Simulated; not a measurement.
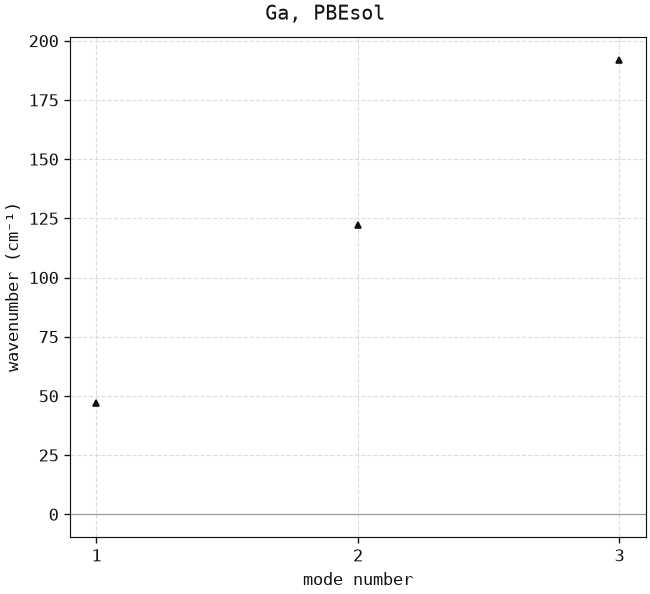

Zone-centre optical phonon frequencies (the three acoustic modes are left out) for Ga, space group C2/c (No. 15).

No frequency is imaginary, so the structure is stable to these displacements (zone-boundary modes weren't tested here). The highest mode lies at 192.0 cm⁻¹. The optical modes lie at 47.0, 122.2, 192.0 cm⁻¹.

Method: harmonic phonon frequencies at the zone centre with atoms at rest in the given cell, without the long-range term of polar modes, the three translations left out, imaginary frequencies are negative; plane waves with PAW datasets, Γ-centred k mesh. Level: PBEsol, no spin polarisation.

- wave cutoff: 420 eV
- k mesh: 16×16×12
- occupations: Fermi–Dirac
- smearing width: 0.15 eV
- pressure: 0 GPa
- phonon method: linear response

Starting cell:
```
CELL_PARAMETERS angstrom
1.37255 -3.97431 -0.01598
1.37255 3.97431 -0.01598
-0.15523 0.00000 3.29548
ATOMIC_POSITIONS crystal
Ga 0.86625 0.13375 0.25000
Ga 0.13375 0.86625 0.75000
```

Note: metal sensitive to the k mesh.

A run of the PBEsol phonon calculation behind this took 2.4 min (wall time) on one thread of Intel Xeon 6975P-C (Granite Rapids), with a peak memory of 1.8 GiB. The host was shared with other jobs. The program was a development build.
